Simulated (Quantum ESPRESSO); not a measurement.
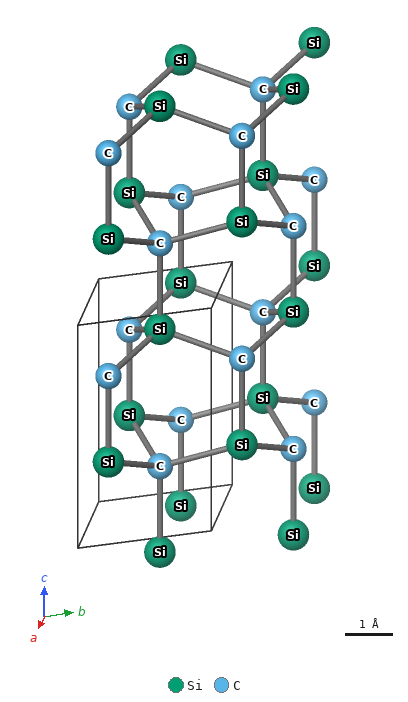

Fig. 1: The structure (ball-and-stick view of the cell of the calculation, repeated 2 × 2 × 2, seen at an oblique angle). Near neighbours in the crystal (not all of them lie inside the picture): Si has 4 C at 1.87 to 1.94 Å; C has 4 Si at 1.87 to 1.94 Å.

# Run report: SiC, relaxation of cell and atoms

- system: SiC (P6₃mc, 4 atoms in the cell)
- method: Kohn-Sham DFT of a periodic cell, PW86PBE with D4, PseudoDojo 0.4.1 SR PBE standard, no spin polarisation (Quantum ESPRESSO 7.5)

The structure derives from an entry of the Crystallography Open Database.

### Output
```
Step          Energy          fmax
LBFGS:    0     -560.244954        0.750584
LBFGS:    1     -560.272424        0.415442
LBFGS:    2     -560.284804        0.174599
LBFGS:    3     -560.285475        0.143190
LBFGS:    4     -560.286782        0.045397
LBFGS:    5     -560.287041        0.018315
converged True
cell (A) [  3.09047   3.09047   5.07193  90.       90.      120.     ]
energy -560.28704056 eV
forces (eV/A)
[[ 0.       -0.        0.018229]
 [-0.        0.        0.018229]
 [ 0.       -0.       -0.018229]
 [-0.        0.       -0.018229]]
stress (eV/A^3, Voigt)
[-6.6950e-05 -6.6950e-05 -9.5688e-04  0.0000e+00  0.0000e+00  0.0000e+00]
Fermi level 10.8324 eV
D4 part -1.45513938 eV
```

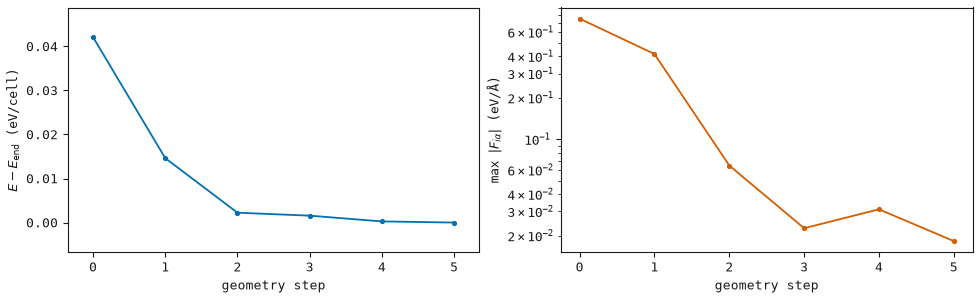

Fig. 2: Progress of the relaxation, step by step (steps are counted from 0).

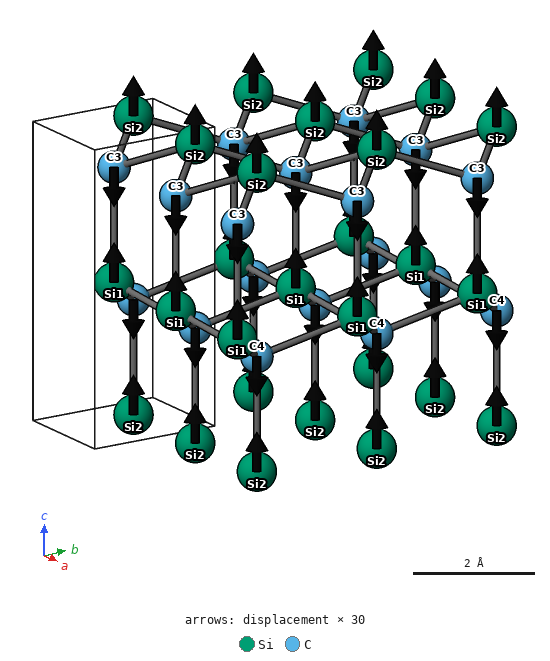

Fig. 3: The starting structure with the displacements (without the part carried along by the change of the cell) as black arrows, magnified 30 times (ball-and-stick view of the cell of the calculation, repeated 3 × 3 × 1, seen slightly off an axis). The largest moves relative to the cell, 0.023 Å, are those of Si1, Si2, C3 and C4. Largest moves by element: Si 0.023 Å, C 0.023 Å. The volume changes by +1.4 %, with a = b 3.076 → 3.090 Å (+0.5 %), c 5.048 → 5.072 Å (+0.5 %). Among the contacts that change: Si1–C3 1.943 → 1.907 Å, Si1–C4 1.868 → 1.892 Å. The space group stays P6_3mc (No. 186). After 5 geometry steps the energy has fallen by 42.1 meV per cell of the calculation. The largest force component goes from 0.75 to 0.018 eV/Å. (Atoms are counted from 1 in the order of the input.)

This output came from the following input.

### Input file
```python
import numpy as np
from ase.calculators.espresso import Espresso, EspressoProfile
from ase.io import read

atoms = read('SiC.xyz')

input_data = {
    'control': {'calculation': 'scf', 'prefix': 'pwscf', 'outdir': './tmp', 'tprnfor': True, 'tstress': True, 'disk_io': 'low'},
    'system': {'ecutwfc': 82.0, 'nbnd': 14, 'input_dft': 'pw86pbe', 'occupations': 'smearing', 'smearing': 'fd', 'degauss': 0.00367493},
    'electrons': {'conv_thr': 8e-10, 'electron_maxstep': 120, 'mixing_beta': 0.5},
}
pseudopotentials = {'C': 'C.upf', 'Si': 'Si.upf'}
profile = EspressoProfile(command='pw.x', pseudo_dir='pseudo')
dft = Espresso(profile=profile, input_data=input_data, pseudopotentials=pseudopotentials, kpts=(10, 10, 5), koffset=(0, 0, 0))
from ase.calculators.mixing import SumCalculator
from dftd4.ase import DFTD4
d4 = DFTD4(method='pw86pbe')
atoms.calc = SumCalculator([dft, d4])

from ase.optimize import LBFGS
from ase.filters import FrechetCellFilter
done = LBFGS(FrechetCellFilter(atoms), trajectory='opt.traj').run(fmax=0.02, steps=30)
print('converged', done)
print('cell (A)', np.round(atoms.cell.cellpar(), 5))
print(f'energy {atoms.get_potential_energy():.8f} eV')
print('forces (eV/A)')
print(np.round(atoms.get_forces(), 6))
print('stress (eV/A^3, Voigt)')
print(np.round(atoms.get_stress(), 8))
print(f'Fermi level {dft.get_fermi_level():.4f} eV')
print(f'D4 part {d4.get_potential_energy(atoms):.8f} eV')
atoms.write('final.traj')
```

### File SiC.xyz
```
4
Lattice="3.0760000000 0.0000000000 0.0000000000 -1.5380000000 2.6638941420 0.0000000000 0.0000000000 0.0000000000 5.0480000000" Properties=species:S:1:pos:R:3 pbc="T T T"
Si     1.5380000002      0.8879647139      2.5240000000
Si    -0.0000000002      1.7759294281      0.0000000000
C      1.5380000002      0.8879647139      4.4674800000
C     -0.0000000002      1.7759294281      1.9434800000
```

Run as:
```bash
OMP_NUM_THREADS=1 python run.py
```

### Summary

- outcome: converged
- space group (tolerance 0.01 Å): P6₃mc (186)
- electrons treated: 16
- free energy: −560.2871 eV
- dispersion energy: −1.4551 eV
- Fermi energy: 10.832 eV
- gap on the k-point mesh: 2.68 eV
- pressure: 0.06 GPa
- final volume: 41.95 Å³
- largest force (length of the vector) at the end: 0.018 eV/Å
- final cell: a = 3.090 Å, b = 3.090 Å, c = 5.072 Å, α = 90.00°, β = 90.00°, γ = 120.00°
- hardware: 1 thread of Arm Neoverse V2, 24 GiB of memory available, shared host
- wall time: 3.3 min
- peak memory: 0.09 GiB

### Remarks

The record of the run, not the program, notes: potentials made for another functional. Points of doubt noted for this run: potentials made for another functional.
